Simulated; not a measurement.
System: NbC, space group Fm-3m (No. 225).

Starting cell:
```xyz
2
Lattice="0.0000 2.2346 2.2346 2.2346 0.0000 2.2346 2.2346 2.2346 0.0000" Properties=species:S:1:pos:R:3 pbc="T T T"
Nb    0.0000    0.0000    0.0000
C     2.2346    2.2346    2.2346
```

Calculation: plane-wave DFT, no spin polarisation; energies at scaled volumes of the given cell, shape and fractions fixed, counted from the fit's minimum, third-order Birch-Murnaghan fit. Level: BHLYP.

- k mesh: 5×5×5
- occupations: Fermi–Dirac
- smearing width: 0.05 eV
- potentials: built-in PAW
- wave cutoff: 420 eV
- density cutoff: 1680 eV

What does the calculation give for the energy and pressure against volume? The volume takes the values 10.49, 10.71, 10.93, 11.16, 11.38, 11.60, 11.83 Å³/atom.

A third-order Birch–Murnaghan fit gives V0 = 11.15 Å³/atom, B0 = 336 GPa and B′ = 4.0. The energy is 46.13 meV/atom at volume 10.49 Å³/atom and 38.61 meV/atom at 11.83 Å³/atom; the lowest computed point is at volume 11.16 Å³/atom (0.05 meV/atom), and no other minimum shows. The pressure falls from 23.42 GPa at volume 10.49 Å³/atom to −17.47 GPa at 11.83 Å³/atom, and changes sign near 11.15 Å³/atom.

```csv
volume (Å³/atom),energy (meV/atom),pressure (GPa)
10.49,46.13,23.42
10.71,19.66,14.75
10.93,4.66,6.93
11.16,0.05,-0.13
11.38,4.67,-6.51
11.60,17.78,-12.26
11.83,38.61,-17.47
```

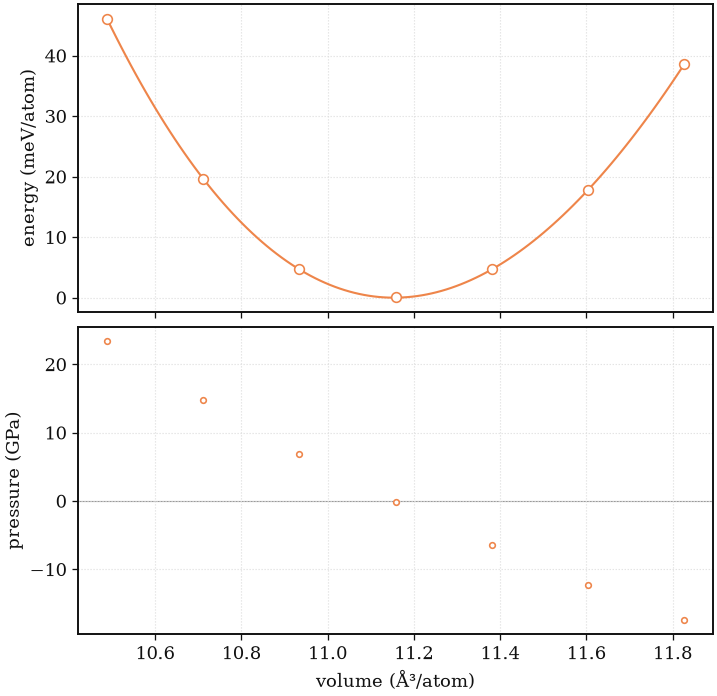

Limits of the calculation: coarse k mesh; the functional was run on potentials made for another functional.

Wall times with 2 atoms in the input: BHLYP single point (6 runs), 8.2 to 8.9 s each; BHLYP equation of state, 60 s. They ran on 2 threads of Arm Neoverse V1. Each time covers all that its run computed. The hosts were shared, and the program was a development build.
